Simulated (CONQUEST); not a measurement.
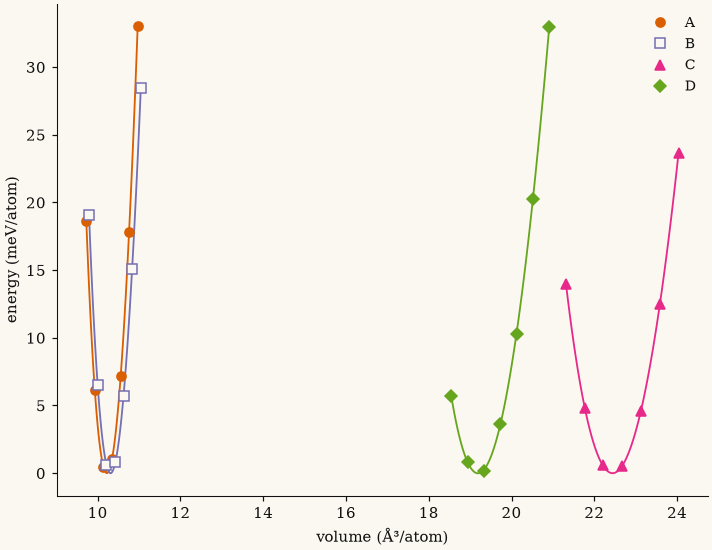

Plotted: energy against volume, with one curve for each compound, for AlAs, AlN, SiC and ZnS (all in space group F-43m (No. 216)). The labels are replaced by letters.

Method: DFT in numerical atomic orbitals with pseudopotentials, no spin polarisation; energies at scaled volumes of the given cell, shape and fractions fixed, counted from the fit's minimum, third-order Birch-Murnaghan fit (CONQUEST 1.3). Level: LDA.

occupations Fermi–Dirac; smearing width 0.05 eV; potentials PseudoDojo NC LDA.

Which letter stands for which compound?

A: SiC; B: AlN; C: AlAs; D: ZnS.

Time and hardware: 4 timed runs behind this (LDA equation of state) took 4.3 to 19 min of wall time each, on one thread of various Intel Xeon processors. The hosts were shared with other jobs.
